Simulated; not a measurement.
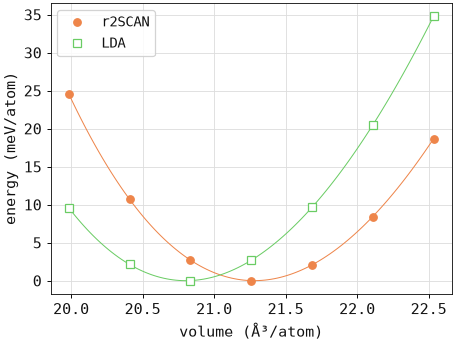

Method: plane-wave DFT, no spin polarisation; energies at scaled volumes of the given cell, shape and fractions fixed, counted from the fit's minimum, third-order Birch-Murnaghan fit. All runs: no spin polarisation.

```csv
setting,value
k mesh,8×8×8
occupations,Fermi–Dirac
smearing width,0.05 eV
potentials,built-in PAW
```

Caption: Energy against volume, with one curve for each functional, for Si (space group I4/mmm).

Settings that differ: r2SCAN: density cutoff 2000 eV, wave cutoff 500 eV; LDA: density cutoff 1680 eV, wave cutoff 420 eV.

The fitted equilibrium volumes, smallest first, are LDA 20.802, r2SCAN 21.280 Å³/atom. The fitted bulk moduli, smallest first, are LDA 88.9, r2SCAN 89.4 GPa.

Caveats: the atomic fractions, and in a volume scan the shape, are frozen while scaling, which makes layered, chain and framework solids too stiff.

Cost: 16 timed runs behind this (inputs of 4 atoms) took 3.1 to 72 s of wall time each (median 9.2 s), on 2 threads of Arm Neoverse N1. The hosts were shared, and the program was a development build.
